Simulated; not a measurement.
## Mending a single-point calculation on AgSnF$_{6}$

System: AgSnF$_{6}$ (P-1, 8 atoms in the cell).
Method of run 1: DFT, PBE, plane waves, PAW, Ueff = 4 eV on F f.

The structure derives from an entry of the Crystallography Open Database. Text and figures count atoms from 1; the logs count them from 0 in places.

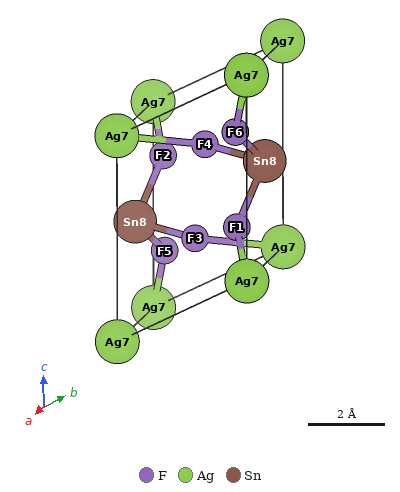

Figure 1. The input geometry (ball-and-stick view of the reduced cell, seen slightly off an axis; atoms are numbered from 1 in the order of the input). Near neighbours in the crystal (not all of them lie inside the picture): F has 1 Ag at 2.08 to 2.39 Å and 1 Sn at 1.91 to 1.97 Å; Ag has 6 F at 2.08 to 2.39 Å; Sn has 6 F at 1.91 to 1.97 Å.

### The input, run 1
```yaml
crystal:
  lattice:
    - [5.159909, 0.0, 0.0]
    - [-2.507623, 4.565112, 0.0]
    - [0.068227, -2.722487, 4.875202]
  atoms:
    - { symbol: F, position: [0.2508, 0.8537, 0.7367] }
    - { symbol: F, position: [0.7492, 0.1463, 0.2633] }
    - { symbol: F, position: [0.5758, 0.4399, 0.7232] }
    - { symbol: F, position: [0.4242, 0.5601, 0.2768] }
    - { symbol: F, position: [0.8644, 0.1243, 0.7376] }
    - { symbol: F, position: [0.1356, 0.8757, 0.2624] }
    - { symbol: Ag, position: [0.0, 0.0, 0.0] }
    - { symbol: Sn, position: [0.5, 0.0, 0.5] }
kpoints:
  mp_grid: { grid: [4, 5, 4], shift: [0.0, 0.5, 0.0] }
magnetization:
  spin_polarized: false
scf:
  occupations: { method: fermi_dirac }
  max_iter: 60
hamiltonian:
  pseudopotentials: { kind: paw }
  xc: pbe
  hubbard: { sites: [{ species: F, l: f, u_eff: 4.0 }] }
basis:
  ecutwfc: 420
output:
  forces: true
  stress: true
  eigenvalues: true
```

Command:
```bash
dft run input.yaml --threads 1 --pin off --max-ram 2560MiB --backend cpu --events-out ev --progress --plain --runs-dir out
```

Hardware: 1 thread of Arm Neoverse V2, 24 GiB of memory available, shared host.

### Output (run 1)
```
Error: inconsistent input (hamiltonian.hubbard.sites[].l, hamiltonian.hubbard.sites[].shell): the file of F doesn't list 4f, and it can't be added: PBE doesn't bind the shell 4f of the free atom, whose level lies at +1.15 eV. Type an atom or ion with it (hamiltonian.pseudopotentials.projection_atoms), take another file or name another shell
```

Question: What went wrong, and how is the input to be mended?

Answer: A setting was made wrong on purpose: a U on a shell that isn't there (`hamiltonian.hubbard`). The program refused the input: “inconsistent input (hamiltonian.hubbard.sites[].l, hamiltonian.hubbard.sites[].shell): the file of F doesn't list 4f, and it can't be added: PBE doesn't bind the shell 4f of the free atom, whose level lies at +1.15 eV …”

A run of the same system that converges differs from this input as follows (lines with − go, lines with + come):
```diff
-  max_iter: 60
-  hubbard: { sites: [{ species: F, l: f, u_eff: 4.0 }] }
```

### Output, shortened to warnings, some set-up lines, iterations and results (run 2)
```
Basis set: ecut = 420 eV, 2267 PW (Γ), exchange–correlation on 72×72×80 points (8 copies of the dense FFT grid, shifted against one another)
Symmetry: 2 space group operations
k-points: 42 of 80
Initial density: superposition of atomic densities (neutral atoms: chi_scale 0, normalization atom), corrected by the library's trained network
[...]
SCF iter   1: F=—  HF=-18463.353453 eV  |F-HF|=—  |Δ(HF+E_count)|=         —  Δρ=2.12e-3  dr2=3.93e-3  ethr=1.77e-3  ⟨swp⟩=5.9  Hψ=7748  notcnv=0  defer=27
SCF iter   2: F=—  HF=-18463.358841 eV  |F-HF|=—  |Δ(HF+E_count)|=   5.39e-3  Δρ=1.33e-3  dr2=1.82e-3  ethr=5.24e-6  ⟨swp⟩=2.4  Hψ=3859  notcnv=0  defer=35
SCF iter   3: F=—  HF=-18463.358674 eV  |F-HF|=—  |Δ(HF+E_count)|=   1.67e-4  Δρ=1.00e-3  dr2=1.21e-3  ethr=2.43e-6  ⟨swp⟩=2.9  Hψ=3551  notcnv=0  defer=35
SCF iter   4: F=—  HF=-18463.358537 eV  |F-HF|=—  |Δ(HF+E_count)|=   1.36e-4  Δρ=7.76e-4  dr2=6.82e-4  ethr=1.62e-6  ⟨swp⟩=3.0  Hψ=3447  notcnv=0  defer=35
SCF iter   5: F=—  HF=-18463.358450 eV  |F-HF|=—  |Δ(HF+E_count)|=   8.73e-5  Δρ=4.78e-4  dr2=2.06e-4  ethr=9.09e-7  ⟨swp⟩=2.0  Hψ=2764  notcnv=0  defer=35
SCF iter   6: F=—  HF=-18463.358417 eV  |F-HF|=—  |Δ(HF+E_count)|=   3.34e-5  Δρ=1.59e-4  dr2=1.44e-5  ethr=2.74e-7  ⟨swp⟩=2.5  Hψ=3310  notcnv=0  defer=35
SCF iter   7: F=—  HF=-18463.358423 eV  |F-HF|=—  |Δ(HF+E_count)|=   5.91e-6  Δρ=6.12e-5  dr2=2.37e-6  ethr=1.93e-8  ⟨swp⟩=2.0  Hψ=3366  notcnv=0  defer=35
SCF iter   8: F=—  HF=-18463.358423 eV  |F-HF|=—  |Δ(HF+E_count)|=   1.66e-7  Δρ=2.55e-5  dr2=4.40e-7  ethr=3.16e-9  ⟨swp⟩=2.0  Hψ=3406  notcnv=0  defer=35
SCF iter   9: F=—  HF=-18463.358423 eV  |F-HF|=—  |Δ(HF+E_count)|=   7.71e-8  Δρ=1.38e-5  dr2=1.69e-7  ethr=5.87e-10  ⟨swp⟩=2.4  Hψ=2810  notcnv=0  defer=35
SCF iter  10: F=-18463.358423 eV  HF=-18463.358423 eV  |F-HF|=1.89e-8  |Δ(HF+E_count)|=   3.99e-9  Δρ=6.15e-6  dr2=3.34e-8  ethr=1.33e-10  ⟨swp⟩=9.2  Hψ=7713  notcnv=0
SCF 1 converged in 10 iterations: F = -18463.358423 eV  dr2 = 3.34e-8
SCF converged after 10 iterations
Free energy (F): -18463.358423 eV
Harris-Foulkes:  -18463.358423 eV  (|F-HF|=1.89e-8)
Internal energy: -18463.225832 eV  (E = F + TS)
E sigma→0 (E₀):  -18463.292127 eV
Entropy (-TS):   -0.132591 eV (-16.574 meV/atom)
Fermi energy:    3.988220 eV
--- Per-component energies (eV) ---
  E_band       = -819.576962
  E_kinetic    = 1953.580162
  E_local      = -8326.697093  (includes V_loc(G=0)·N_el)
  E_nonlocal   = 496.606697
  E_hartree    = 3588.664666
  E_xc         = -1038.682619
  E_vxc        = -935.779525  (∫ρ·V_xc dr)
  E_paw        = -9256.297882  (= ΣΔE_a)
  E_vpaw       = -1184.628016  (= ΣTr[D̂ρ^β])
  E_aug_tail   = 0.012590  (compensation charges beyond the density's cutoff)
  E_ewald      = -5880.412352
  E_smearing   = -0.132591  (= −TS)
  E_closure    = -0.000000  (closes the sum)
  Σ components = -18463.358423   (vs F -18463.358423, Δ=0.00e0)
--- Forces (eV/Å), atoms counted from 1 ---
  atom   1  F     -0.03849548    -0.75409843     0.25251294
  atom   2  F      0.03849548     0.75409843    -0.25251294
  atom   3  F     -0.52476701     0.75891539     0.55460970
  atom   4  F      0.52476701    -0.75891539    -0.55460970
  atom   5  F      0.61029574     0.34351446     0.30692865
  atom   6  F     -0.61029574    -0.34351446    -0.30692865
  atom   7  Ag     0.00000000     0.00000000     0.00000000
  atom   8  Sn     0.00000000     0.00000000     0.00000000
  max |Σ_I F_I| component: 0.00e0 eV/Å
--- Stress (GPa, compression-positive) ---
       11.020643      -0.591583      -0.337350
       -0.591590      10.576741      -0.265135
       -0.337346      -0.265123      11.163216
  P = ⅓ Tr σ = 10.9202 GPa (109.202 kbar)
```

### The two runs side by side

| quantity | run 1 | run 2 |
| --- | --- | --- |
| outcome | refused | converged |
| free energy per atom (eV) | – | −2307.9198 |
| pressure (GPa) | – | 10.92 |
| volume per atom (Å³) | – | 14.35 |
| largest force (eV/Å) | – | 1.077 |
| SCF iterations | – | 10 |
| irreducible k-points | – | 42 |
| plane waves at Γ | – | 2267 |

Notes on run 2: The cell holds an odd number of electrons but the run has no spin polarisation, so it comes out as a metal. The cell is under a pressure of 10.9 GPa at this level, so it is not at its equilibrium volume.
